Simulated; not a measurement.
System: ScAl₂, space group Fd-3m (No. 227).

Structure:
```
Sc Al
1.0
     0.00000    3.77765    3.77765
     3.77765    0.00000    3.77765
     3.77765    3.77765    0.00000
Sc Al
2 4
Direct
  0.50000 0.50000 0.50000
  0.75000 0.75000 0.75000
  0.12500 0.12500 0.12500
  0.62500 0.12500 0.12500
  0.12500 0.62500 0.12500
  0.12500 0.12500 0.62500
```

One of the inputs:
```
crystal:
  lattice:
    - [0.0, 3.7394919679, 3.7394919679]
    - [3.7394919679, 0.0, 3.7394919679]
    - [3.7394919679, 3.7394919679, 0.0]
  atoms:
    - { symbol: Sc, position: [0.5, 0.5, 0.5] }
    - { symbol: Sc, position: [0.75, 0.75, 0.75] }
    - { symbol: Al, position: [0.125, 0.125, 0.125] }
    - { symbol: Al, position: [0.625, 0.125, 0.125] }
    - { symbol: Al, position: [0.125, 0.625, 0.125] }
    - { symbol: Al, position: [0.125, 0.125, 0.625] }
basis:
  ecutwfc: 500
kpoints:
  mp_grid: { grid: [8, 8, 8] }
hamiltonian:
  xc: r2scan
scf:
  occupations: { method: gaussian, width: 0.1 }
output:
  forces: true
  stress: true
  eigenvalues: true
```

Launched with:
```bash
dft run input.yaml --threads 1 --pin off --max-ram 2560MiB --backend cpu --events-out ev --progress --plain --runs-dir out
```

Computed with an electronic-structure code: third-order Birch-Murnaghan fit to density functional energies at scaled volumes of the given relaxed cell, shape and atoms relaxed at each volume (as far as symmetry leaves them free); energies count from the fitted minimum; plane waves with PAW datasets, Γ-centred k mesh. Level: r2SCAN, no spin polarisation.

| setting | value |
| --- | --- |
| wave cutoff | 500 eV |
| k mesh | 8×8×8 |
| occupations | Gaussian |
| smearing width | 0.1 eV |

Describe the result: the energy above the minimum and pressure against volume. The volume takes the values 15.813, 16.353, 16.892, 17.431, 17.970, 18.509, 19.048, 19.767 Å³/atom.

A third-order Birch–Murnaghan fit gives V0 = 17.97 Å³/atom, B0 = 94.7 GPa and B′ = 4.0. The energy above the minimum is 94.6 meV/atom at volume 15.813 Å³/atom and 45.3 meV/atom at 19.767 Å³/atom; the lowest computed point is at volume 17.970 Å³/atom (0.0 meV/atom). The pressure falls from 15.63 GPa at volume 15.813 Å³/atom to −7.44 GPa at 19.767 Å³/atom, and changes sign near 17.98 Å³/atom. The solid is metallic at every point.

```csv
volume (Å³/atom),energy above the minimum (meV/atom),pressure (GPa)
15.813,94.6,15.63
16.353,50.4,10.81
16.892,21.2,6.66
17.431,5.0,3.10
17.970,0.0,0.03
18.509,4.5,-2.62
19.048,17.3,-4.89
19.767,45.3,-7.44
```

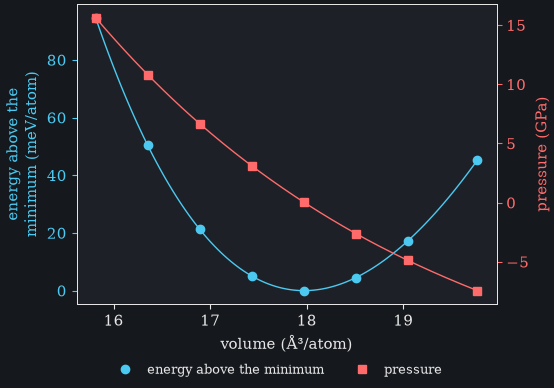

Wall time of the runs with 6 atoms in the input, where recorded: r2SCAN single point (7 runs), 9.8 to 12 s each; r2SCAN cell relaxation, 22 s. They ran on one thread of Arm Neoverse V2 or Intel Xeon Platinum 8175M (Skylake/Cascade Lake). The times give a sense of scale, and aren't a controlled comparison. The hosts were shared with other jobs. The program was a development build.
